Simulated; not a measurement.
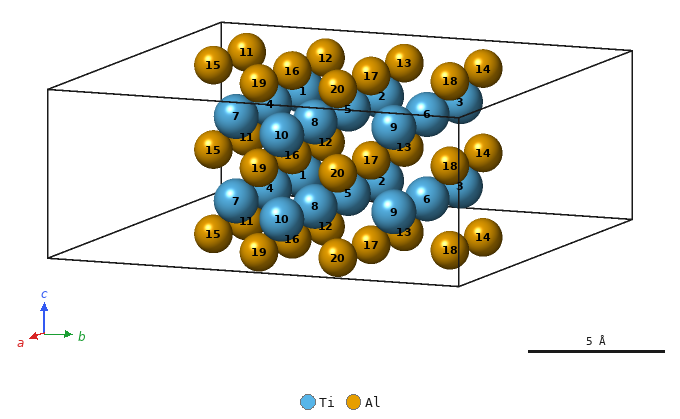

*The structure as given in the input (spheres-only view of the 2 repeat of the cell, with the vacuum cut short, seen slightly off an axis; atoms are numbered from 1 in the order of the input). An atom can appear more than once, as a periodic image.*

## Geometry relaxation, with input and output: TiAl (part 1 of 3)

System: TiAl (20 atoms in the cell).
Method: DFT PBEsol, scalar-relativistic, plane waves, PAW, no spin polarisation.

The structure derives from an entry of the Crystallography Open Database. It belongs to a series of runs on one base structure; here: wire along [0 0 1], 20 atoms a period. Figures and captions count atoms from 1; the log counts them from 0 in places.

## Output
```
Engine: dft, aarch64-unknown-linux-gnu
Pseudopotentials: kind: paw
Pseudopotential: Ti, paw, valence charge 12, recommended cutoff 420 eV (normal), Ti.paw
Pseudopotential: Al, paw, valence charge 3, recommended cutoff 420 eV (normal), Al.paw
Functional definition: PBEsol
  exchange = pbesol_x
  correlation = pbesol_c
Crystal: 20 atoms, lattice volume = 1097.760 Å³
Basis set: ecut = 420 eV, 21485 PW (Γ), exchange–correlation on 250×256×48 points (8 copies of the dense FFT grid, shifted against one another)
Bands: 95, of which v1, the nominal top of the filled ones, is band 75 counted from 1 (74 counted from 0)
Symmetry: 4 space group operations
Space group: Pmm2 (ITA 25), of the structure as read, at distance tolerance 1.0e-4 Å
k-points: 9 of 17
Non-local potential: Ti, projectors of the file, l = 0: 3, l = 1: 2, l = 2: 3, l = 3: 1
Non-local potential: Al, projectors of the file, l = 0: 2, l = 1: 2, l = 2: 1
PAW form: soft (Blöchl's): semilocal exchange-correlation on the pseudo side does not see the compensation charge
PAW frozen core: Ti, regenerated for the run's functional, and the local potential with it (the file was generated under x = pbe(κ = 0.804, μ = 0.2195149727645171), c = pbe(β = 0.06672455060314922))
PAW frozen core: Al, regenerated for the run's functional, and the local potential with it (the file was generated under x = pbe(κ = 0.804, μ = 0.2195149727645171), c = pbe(β = 0.06672455060314922))
PAW one-centre angular grid: Ti, 590 points (default); XC on 64 Gauss nodes
PAW one-centre angular grid: Al, 110 points (default); XC on 64 Gauss nodes
Initial density: superposition of atomic densities (neutral atoms: chi_scale 0, normalization atom), corrected by the library's trained network
Initial wavefunctions: pseudopotential atomic-orbital guess
Functional: x = pbesol(κ = 0.804, μ = 0.12345679012345678), c = pbesol(β = 0.046)
SCF iter   1: F=—  HF=-29975.133376 eV  |F-HF|=—  |Δ(HF+E_count)|=         —  Δρ=7.87e-3  dr2=2.62e0  ethr=1.77e-3  ⟨swp⟩=8.4  Hψ=4077  notcnv=0
preconditioner: auto → LDOS  [metal: Δε(μ)=0.018 eV  Ē_g=3.216 eV  σ=0.050 eV  W_gap=0.20  n_scr=104 (ndim 8)  ℏωp=9.4 eV  f_vac=0.568  D(μ)=23.79/eV (n_scr^D=108)  β→1.0]
SCF iter   2: F=—  HF=-29975.036319 eV  |F-HF|=—  |Δ(HF+E_count)|=   9.71e-2  Δρ=3.17e-3  dr2=2.14e-1  ethr=1.75e-3  ⟨swp⟩=2.0  Hψ=1078  notcnv=0  defer=75
SCF iter   3: F=—  HF=-29975.027301 eV  |F-HF|=—  |Δ(HF+E_count)|=   9.02e-3  Δρ=1.43e-3  dr2=6.33e-2  ethr=1.42e-4  ⟨swp⟩=2.7  Hψ=1237  notcnv=0  defer=75
SCF iter   4: F=—  HF=-29975.025473 eV  |F-HF|=—  |Δ(HF+E_count)|=   1.83e-3  Δρ=4.31e-4  dr2=5.91e-3  ethr=4.22e-5  ⟨swp⟩=2.0  Hψ=909  notcnv=0  defer=75
SCF iter   5: F=—  HF=-29975.025614 eV  |F-HF|=—  |Δ(HF+E_count)|=   1.41e-4  Δρ=2.13e-4  dr2=1.55e-3  ethr=3.94e-6  ⟨swp⟩=2.1  Hψ=1093  notcnv=0  defer=75
SCF iter   6: F=—  HF=-29975.025711 eV  |F-HF|=—  |Δ(HF+E_count)|=   9.74e-5  Δρ=7.49e-5  dr2=2.28e-4  ethr=1.03e-6  ⟨swp⟩=2.0  Hψ=891  notcnv=0  defer=75
SCF iter   7: F=—  HF=-29975.025756 eV  |F-HF|=—  |Δ(HF+E_count)|=   4.47e-5  Δρ=3.29e-5  dr2=3.46e-5  ethr=1.52e-7  ⟨swp⟩=2.2  Hψ=887  notcnv=0  defer=75
SCF iter   8: F=—  HF=-29975.025514 eV  |F-HF|=—  |Δ(HF+E_count)|=   2.43e-4  Δρ=1.29e-5  dr2=3.08e-6  ethr=2.31e-8  ⟨swp⟩=2.2  Hψ=1069  notcnv=0  defer=75
SCF iter   9: F=—  HF=-29975.025516 eV  |F-HF|=—  |Δ(HF+E_count)|=   2.21e-6  Δρ=6.11e-6  dr2=1.09e-6  ethr=2.05e-9  ⟨swp⟩=2.7  Hψ=1191  notcnv=0  defer=75
SCF iter  10: F=-29975.025517 eV  HF=-29975.025517 eV  |F-HF|=4.36e-8  |Δ(HF+E_count)|=   7.32e-7  Δρ=2.05e-6  dr2=8.56e-8  ethr=6.67e-11  ⟨swp⟩=25.3  Hψ=7729  notcnv=0
SCF 1 converged in 10 iterations: F = -29975.025517 eV  dr2 = 8.56e-8
  greatest PAW one-centre occupation: 0.999 electrons in one spin orbital (limit 2), on the Ti atom at site 4 (counted from 0), in its partial waves of l = 0
relax step   1: F+E_penalty+E_count = -29975.02551655 eV  Δ(F+E_penalty+E_count) = +0.000e0 eV  max|allowed force component| = 1.341e0 eV/Å  Δτ_max = 0.0000 Å  P = -1.695 GPa  Ω = 1097.760 Å³  fix = [a, b, alpha, beta, gamma]  reactions: a -1.188, b -1.305 GPa  (10 SCF iters, dr2 threshold 1.00e-7 eV, accepted)
Crystal: 20 atoms, lattice volume = 1068.786 Å³
Basis set: ecut = 420 eV, 20833 PW (Γ), exchange–correlation on 250×256×48 points (8 copies of the dense FFT grid, shifted against one another)
Initial density: handed on by an earlier stage of this run
Initial wavefunctions: those handed on with the density
iter 1 solved again at ethr=1.30e-3 eV; its pass at ethr=3.10e-3 eV (dr2=1.94e0 eV) is discarded
SCF iter   1: F=—  HF=-29976.003683 eV  |F-HF|=—  |Δ(HF+E_count)|=         —  Δρ=6.77e-3  dr2=1.94e0  ethr=1.30e-3  ⟨swp⟩=1.2  Hψ=5085  notcnv=0
preconditioner: auto → LDOS  [metal: Δε(μ)=0.009 eV  Ē_g=3.352 eV  σ=0.050 eV  W_gap=0.10  n_scr=104 (ndim 8)  ℏωp=9.5 eV  f_vac=0.577  D(μ)=30.06/eV (n_scr^D=182)  β→1.0]
SCF iter   2: F=—  HF=-29975.864338 eV  |F-HF|=—  |Δ(HF+E_count)|=   1.39e-1  Δρ=3.92e-3  dr2=3.37e-1  ethr=1.29e-3  ⟨swp⟩=2.9  Hψ=1324  notcnv=0
SCF iter   3: F=—  HF=-29975.848787 eV  |F-HF|=—  |Δ(HF+E_count)|=   1.56e-2  Δρ=1.32e-3  dr2=7.25e-2  ethr=2.25e-4  ⟨swp⟩=3.2  Hψ=1543  notcnv=0  defer=24
SCF iter   4: F=—  HF=-29975.845780 eV  |F-HF|=—  |Δ(HF+E_count)|=   3.01e-3  Δρ=5.27e-4  dr2=6.52e-3  ethr=4.83e-5  ⟨swp⟩=2.6  Hψ=1074  notcnv=0  defer=26
SCF iter   5: F=—  HF=-29975.845705 eV  |F-HF|=—  |Δ(HF+E_count)|=   7.55e-5  Δρ=1.98e-4  dr2=9.29e-4  ethr=4.35e-6  ⟨swp⟩=2.3  Hψ=1017  notcnv=0  defer=25
SCF iter   6: F=—  HF=-29975.845676 eV  |F-HF|=—  |Δ(HF+E_count)|=   2.89e-5  Δρ=1.08e-4  dr2=4.58e-4  ethr=6.19e-7  ⟨swp⟩=2.0  Hψ=1131  notcnv=0  defer=25
SCF iter   7: F=—  HF=-29975.845697 eV  |F-HF|=—  |Δ(HF+E_count)|=   2.13e-5  Δρ=3.24e-5  dr2=3.16e-5  ethr=3.05e-7  ⟨swp⟩=1.7  Hψ=885  notcnv=0  defer=25
iter 8 did not close the SCF: its close was put off until two iterations running show no level that it waits for move by more than its bar (scf_convergence_deferred on its scf_iter line)
SCF iter   8: F=-29975.845714 eV  HF=-29975.845713 eV  |F-HF|=1.14e-6  |Δ(HF+E_count)|=   1.54e-5  Δρ=9.74e-6  dr2=1.88e-6  ethr=1.33e-9  ⟨swp⟩=29.0  Hψ=8664  notcnv=0
SCF iter   9: F=-29975.845715 eV  HF=-29975.845714 eV  |F-HF|=8.62e-7  |Δ(HF+E_count)|=   1.43e-6  Δρ=4.23e-6  dr2=3.43e-7  ethr=1.25e-9  ⟨swp⟩=11.8  Hψ=6415  notcnv=0
SCF 2 converged in 9 iterations: F = -29975.845715 eV  dr2 = 3.43e-7
relax step   2: F+E_penalty+E_count = -29975.84571489 eV  Δ(F+E_penalty+E_count) = -8.202e-1 eV  max|allowed force component| = 5.248e-1 eV/Å  Δτ_max = 0.1994 Å  P = -0.387 GPa  Ω = 1068.786 Å³  energy of the carried Pulay correction = +1.566e-3 eV  fix = [a, b, alpha, beta, gamma]  reactions: a +0.142, b -0.044 GPa  (9 SCF iters, dr2 threshold 2.00e-6 eV, accepted)
[... from here on the SCF iterations and repeated set-up lines of each step are left out, up to the last step ...]
SCF 3 converged in 9 iterations: F = -29976.544430 eV  dr2 = 9.93e-7
relax step   3: F+E_penalty+E_count = -29976.54442956 eV  Δ(F+E_penalty+E_count) = -6.987e-1 eV  max|allowed force component| = 4.654e-1 eV/Å  Δτ_max = 0.1950 Å  P = +0.178 GPa  Ω = 1036.681 Å³  energy of the carried Pulay correction = +3.350e-3 eV  fix = [a, b, alpha, beta, gamma]  reactions: a +0.946, b +0.249 GPa  (9 SCF iters, dr2 threshold 2.00e-6 eV, accepted)
SCF 4 converged in 9 iterations: F = -29977.023584 eV  dr2 = 1.08e-6
relax step   4: F+E_penalty+E_count = -29977.02358400 eV  Δ(F+E_penalty+E_count) = -4.792e-1 eV  max|allowed force component| = 3.411e-1 eV/Å  Δτ_max = 0.1951 Å  P = +0.213 GPa  Ω = 1013.480 Å³  energy of the carried Pulay correction = +4.674e-3 eV  fix = [a, b, alpha, beta, gamma]  reactions: a +0.833, b +0.270 GPa  (9 SCF iters, dr2 threshold 2.00e-6 eV, accepted)
SCF 5 converged in 10 iterations: F = -29977.403193 eV  dr2 = 1.85e-6
relax step   5: F+E_penalty+E_count = -29977.40319349 eV  Δ(F+E_penalty+E_count) = -3.796e-1 eV  max|allowed force component| = 6.295e-1 eV/Å  Δτ_max = 0.1950 Å  P = +0.300 GPa  Ω = 975.109 Å³  energy of the carried Pulay correction = +6.928e-3 eV  fix = [a, b, alpha, beta, gamma]  reactions: a +0.647, b +0.150 GPa  (10 SCF iters, dr2 threshold 2.00e-6 eV, accepted)
SCF 6 converged in 10 iterations: F = -29977.631862 eV  dr2 = 1.38e-6
relax step   6: F+E_penalty+E_count = -29977.63186182 eV  Δ(F+E_penalty+E_count) = -2.287e-1 eV  max|allowed force component| = 1.912e-1 eV/Å  Δτ_max = 0.1949 Å  P = +0.092 GPa  Ω = 963.286 Å³  energy of the carried Pulay correction = +7.640e-3 eV  fix = [a, b, alpha, beta, gamma]  reactions: a +0.364, b -0.372 GPa  (10 SCF iters, dr2 threshold 2.00e-6 eV, accepted)
SCF 7 converged in 11 iterations: F = -29977.714147 eV  dr2 = 3.13e-7
relax step   7: F+E_penalty+E_count = -29977.71414674 eV  Δ(F+E_penalty+E_count) = -8.228e-2 eV  max|allowed force component| = 2.361e-1 eV/Å  Δτ_max = 0.1955 Å  P = +0.005 GPa  Ω = 967.267 Å³  energy of the carried Pulay correction = +7.400e-3 eV  fix = [a, b, alpha, beta, gamma]  reactions: a +0.099, b -0.079 GPa  (11 SCF iters, dr2 threshold 2.00e-6 eV, accepted)
SCF 8 converged in 11 iterations: F = -29977.808975 eV  dr2 = 1.99e-7
relax step   8: F+E_penalty+E_count = -29977.80897524 eV  Δ(F+E_penalty+E_count) = -9.483e-2 eV  max|allowed force component| = 2.110e-1 eV/Å  Δτ_max = 0.2000 Å  P = -0.080 GPa  Ω = 965.987 Å³  energy of the carried Pulay correction = +7.477e-3 eV  fix = [a, b, alpha, beta, gamma]  reactions: a +0.026, b -0.172 GPa  (11 SCF iters, dr2 threshold 2.00e-6 eV, accepted)
SCF 9 converged in 10 iterations: F = -29977.860795 eV  dr2 = 5.01e-7
relax step   9: F+E_penalty+E_count = -29977.86079533 eV  Δ(F+E_penalty+E_count) = -5.182e-2 eV  max|allowed force component| = 2.609e-1 eV/Å  Δτ_max = 0.1953 Å  P = -0.021 GPa  Ω = 965.009 Å³  energy of the carried Pulay correction = +7.536e-3 eV  fix = [a, b, alpha, beta, gamma]  reactions: a -0.031, b +0.076 GPa  (10 SCF iters, dr2 threshold 2.00e-6 eV, accepted)
SCF 10 converged in 10 iterations: F = -29977.893956 eV  dr2 = 6.16e-7
relax step  10: F+E_penalty+E_count = -29977.89395603 eV  Δ(F+E_penalty+E_count) = -3.316e-2 eV  max|allowed force component| = 1.951e-1 eV/Å  Δτ_max = 0.2000 Å  P = +0.120 GPa  Ω = 963.421 Å³  energy of the carried Pulay correction = +7.632e-3 eV  fix = [a, b, alpha, beta, gamma]  reactions: a +0.228, b +0.043 GPa  (10 SCF iters, dr2 threshold 2.00e-6 eV, accepted)
SCF 11 converged in 9 iterations: F = -29977.908849 eV  dr2 = 1.93e-7
relax step  11: F+E_penalty+E_count = -29977.90884937 eV  Δ(F+E_penalty+E_count) = -1.489e-2 eV  max|allowed force component| = 8.366e-2 eV/Å  Δτ_max = 0.0732 Å  P = -0.040 GPa  Ω = 961.915 Å³  energy of the carried Pulay correction = +7.723e-3 eV  fix = [a, b, alpha, beta, gamma]  reactions: a -0.097, b -0.039 GPa  (9 SCF iters, dr2 threshold 2.00e-6 eV, accepted)
SCF 12 converged in 8 iterations: F = -29977.910694 eV  dr2 = 3.81e-7
relax step  12: F+E_penalty+E_count = -29977.91069352 eV  Δ(F+E_penalty+E_count) = -1.844e-3 eV  max|allowed force component| = 1.980e-2 eV/Å  Δτ_max = 0.0297 Å  P = -0.005 GPa  Ω = 962.847 Å³  energy of the carried Pulay correction = +7.667e-3 eV  fix = [a, b, alpha, beta, gamma]  reactions: a -0.023, b +0.003 GPa  (8 SCF iters, dr2 threshold 4.37e-7 eV, accepted)
Basis set: ecut = 420 eV, 18923 PW (Γ), exchange–correlation on 250×256×40 points (8 copies of the dense FFT grid, shifted against one another)
Initial wavefunctions: pseudopotential atomic-orbital guess (no wavefunctions were taken with the density)
iter 1 solved again at ethr=8.27e-6 eV; its pass at ethr=3.10e-3 eV (dr2=1.24e-2 eV) is discarded
SCF iter   1: F=—  HF=-29977.907080 eV  |F-HF|=—  |Δ(HF+E_count)|=         —  Δρ=5.30e-5  dr2=3.76e-6  ethr=8.27e-6  ⟨swp⟩=3.7  Hψ=6221  notcnv=0
eigensolver tolerance schedule: the retry pair's looser diagonalisation over-reported the residual by 3296.59 of it (diagonalisation noise at an unbounded share of the residual, at the tolerance the schedule requests for it); recorded, not acted on — ethr = c·dr2/N_el stays at c = 1.0e-1
preconditioner: auto → LDOS  [metal: Δε(μ)=0.012 eV  Ē_g=3.431 eV  σ=0.050 eV  W_gap=0.13  n_scr=108 (ndim 8)  ℏωp=10.0 eV  f_vac=0.548  D(μ)=31.50/eV (n_scr^D=206)  β→1.0]
SCF iter   2: F=—  HF=-29977.906696 eV  |F-HF|=—  |Δ(HF+E_count)|=   3.85e-4  Δρ=1.68e-5  dr2=4.38e-6  ethr=2.51e-9  ⟨swp⟩=4.8  Hψ=2149  notcnv=0
SCF iter   3: F=—  HF=-29977.906695 eV  |F-HF|=—  |Δ(HF+E_count)|=   5.81e-7  Δρ=4.85e-6  dr2=4.38e-7  ethr=2.51e-9  ⟨swp⟩=2.8  Hψ=1526  notcnv=0
SCF iter   4: F=—  HF=-29977.906695 eV  |F-HF|=—  |Δ(HF+E_count)|=   8.72e-8  Δρ=2.21e-6  dr2=9.63e-8  ethr=2.92e-10  ⟨swp⟩=2.8  Hψ=1445  notcnv=0
SCF iter   5: F=—  HF=-29977.906695 eV  |F-HF|=—  |Δ(HF+E_count)|=   3.10e-9  Δρ=1.18e-6  dr2=2.77e-8  ethr=6.42e-11  ⟨swp⟩=1.9  Hψ=944  notcnv=0
SCF iter   6: F=—  HF=-29977.906695 eV  |F-HF|=—  |Δ(HF+E_count)|=   2.59e-9  Δρ=4.47e-7  dr2=4.71e-9  ethr=1.85e-11  ⟨swp⟩=2.1  Hψ=1067  notcnv=0
SCF iter   7: F=—  HF=-29977.906695 eV  |F-HF|=—  |Δ(HF+E_count)|=  4.73e-11  Δρ=1.98e-7  dr2=1.17e-9  ethr=3.14e-12  ⟨swp⟩=1.9  Hψ=1098  notcnv=0
SCF iter   8: F=—  HF=-29977.906695 eV  |F-HF|=—  |Δ(HF+E_count)|=  2.91e-11  Δρ=7.80e-8  dr2=1.70e-10  ethr=1.00e-12  ⟨swp⟩=1.9  Hψ=994  notcnv=0
SCF iter   9: F=-29977.906695 eV  HF=-29977.906695 eV  |F-HF|=8.73e-11  |Δ(HF+E_count)|=  2.91e-11  Δρ=2.35e-8  dr2=1.85e-11  ethr=1.00e-12  ⟨swp⟩=12.8  Hψ=4618  notcnv=0
SCF 13 converged in 9 iterations: F = -29977.906695 eV  dr2 = 1.85e-11
relax step  13: F+E_penalty+E_count = -29977.90669513 eV  Δ(F+E_penalty+E_count) = +3.998e-3 eV  max|allowed force component| = 1.985e-2 eV/Å  Δτ_max = 0.0000 Å  P = -0.008 GPa  Ω = 962.847 Å³  fix = [a, b, alpha, beta, gamma]  reactions: a -0.025, b +0.002 GPa  stress off target by 1.79e-3 GPa on what of the cell is left free  SCF on the basis re-selected at this cell (its energy is not comparable with the rows above)  (9 SCF iters)
```

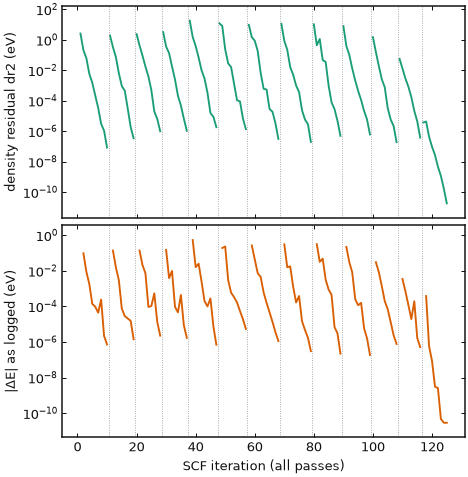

*Convergence of the self-consistent field: density residual dr2 and size of the energy change against the SCF iteration. The dotted lines part the SCF passes of the relaxation: geometry steps, rejected trials and re-solves on a re-selected basis.*

The 13 passes take 8 to 11 iterations each, 125 in all.

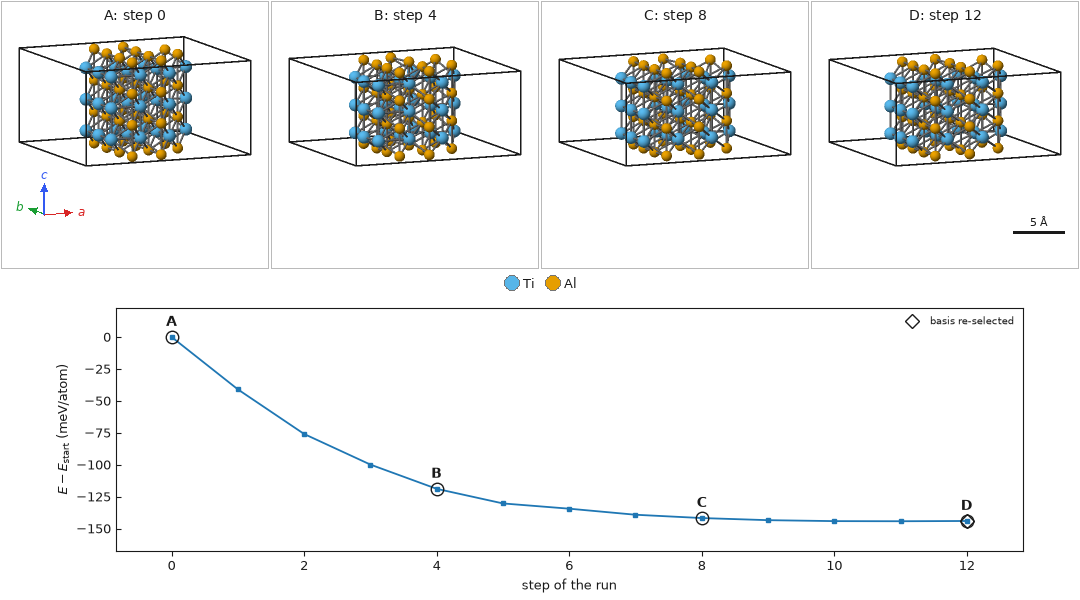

*Frames of the relaxation (ball-and-stick view of the 3 repeat of the cell, with the vacuum cut short, seen slightly off an axis) above the curves, on which the letters mark them (the first geometry is step 0 here and step 1 in the log).*

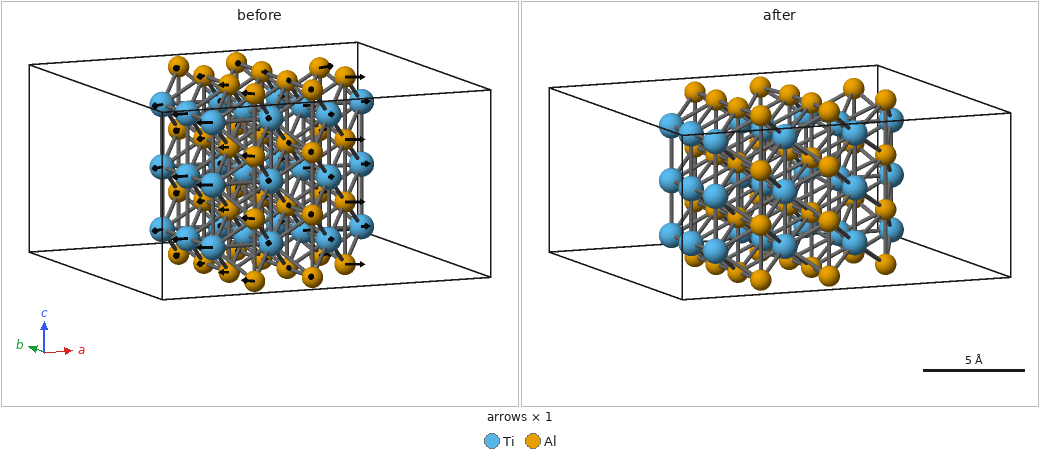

*Before (left) and after (right) the relaxation, at one scale (ball-and-stick view of the 3 repeat of the cell, with the vacuum cut short, seen slightly off an axis). The black arrows give the displacements (without the part carried along by the change of the cell), at true length.*

After 11 geometry steps the energy has fallen by 144 meV per atom. The largest force component goes from 1.3 to 0.02 eV/Å. The largest moves relative to the cell, 1.03 Å, are those of Al19 and Al20. By element the largest moves are Al 1.03 Å, Ti 0.89 Å. Along the periodic axis the drawn cell goes c 9.469 → 8.305 Å (−12.3 %). Among the contacts that change: Ti1–Ti4 3.156 → 3.790 Å, Al12–Al13 3.156 → 2.716 Å, Ti4–Ti5 3.156 → 2.727 Å, Al11–Al12 3.156 → 2.745 Å. Among the angles that change: Ti3–Al14–Ti6 70.5° → 88.5°, Ti3–Al14–Ti6 109.5° → 119.6°, Ti6–Al14–Ti6 70.5° → 60.7°. A last SCF at the same geometry on a re-selected plane-wave basis shifts the energy by +0.2 meV per atom. (Atoms are counted from 1 in the order of the input.)

Run time: the PBEsol cell relaxation behind this (20 atoms in its input) took 19 min of wall time on 4 threads of Arm Neoverse N1, with a peak memory of 2.7 GiB. The command was `dft run input.yaml --threads 4 --pin off --max-ram 11264MiB --backend cpu --events-out ev --progress --plain --runs-dir out`. The host was shared, so the time is rough. The program was a development build.
